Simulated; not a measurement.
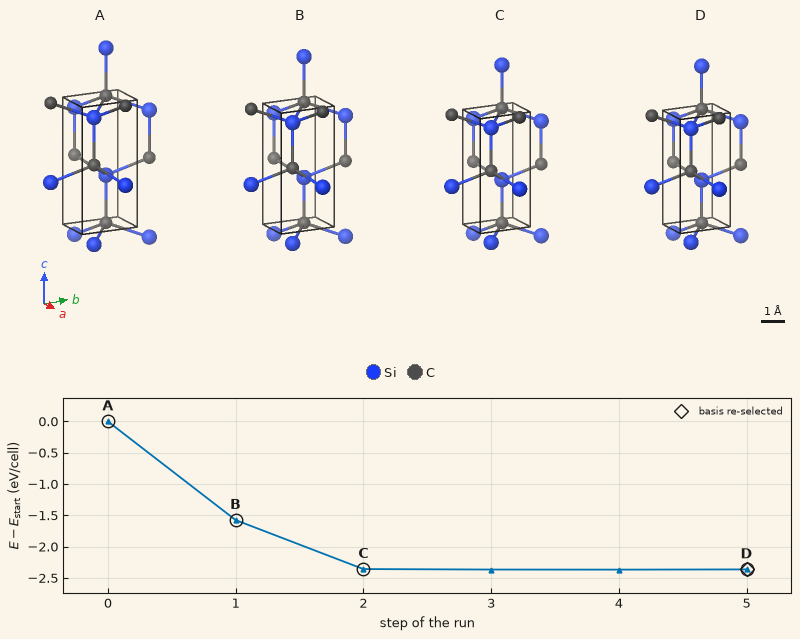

Frames of a relaxation of solid SiC (a generated structure, set up in P6_3mc) (coarse preliminary run), marked on the history of the run. Style: ball-and-stick. Shown: the cell of the calculation, slightly off an axis.

Case: Ge → C on all its sites, cell and atoms relaxed.

These are results of an electronic-structure code, DFT r2SCAN, scalar-relativistic, plane waves, PAW, not measurements. Settings: plane-wave cutoff 500 eV; k-point mesh 6 × 6 × 4; occupations gaussian; smearing width 0.1 eV; no spin polarisation; cell and atoms relaxed; force threshold 0.05 eV/Å; at most 60 steps.

> What happens along the run?

After 4 accepted moves (5 points after the start) the energy has fallen by 2.362 eV per cell of the calculation. The largest force component goes from 0.18 to 0.0029 eV/Å. The pressure goes from −37.81 to 0.14 GPa. The SCF was repeated once at an unchanged geometry on a basis and grid sized afresh for the cell, which shifted the energy by 3.3 meV per cell of the calculation at most. The largest moves relative to the cell, 0.005 Å, are those of Si and C atoms. Largest moves by element: C 0.005 Å, Si 0.005 Å. The volume changes by −27.0 %, with a = b 3.407 → 3.074 Å (−9.8 %), c 5.632 → 5.050 Å (−10.3 %). Among the contacts that change: Si–Si 3.435 → 3.086 Å, Si–Si 3.407 → 3.074 Å, C–Si 2.091 → 1.882 Å, C–Si 2.106 → 1.898 Å. The space group stays P6_3mc (No. 186). Energy changes below include the shifts from bases selected anew. From step 0 to 1: volume −13.2 %, energy −1.574 eV per cell of the calculation. From step 1 to 2: volume −14.5 %, energy −0.783 eV per cell of the calculation. From step 2 to 5: volume −1.7 %, energy −5.6 meV per cell of the calculation.

| step | E − E(0), meV/atom | largest force component, eV/Å | pressure, GPa | volume, Å³/atom | note |
| --- | --- | --- | --- | --- | --- |
| 0 | 0.00 | 0.1839 | -37.81 | 14.154 |  |
| 1 | -393.56 | 0.0672 | -28.00 | 12.292 |  |
| 2 | -589.18 | 0.0451 | -3.75 | 10.513 |  |
| 3 | -591.13 | 0.0066 | 1.18 | 10.282 |  |
| 4 | -591.43 | 0.0030 | 0.10 | 10.331 |  |
| 5 | -590.59 | 0.0029 | 0.14 | 10.331 | same geometry, new basis |

Cost: a run of the r2SCAN cell relaxation behind this (4 atoms in its input) took 30 s on one thread of Arm Neoverse V1, with a peak memory of 0.43 GiB. The command was `dft run input.yaml --threads 1 --pin off --max-ram 2560MiB --backend cpu --events-out ev --progress --plain --runs-dir out`. The host was shared with other jobs. The program was a development build.
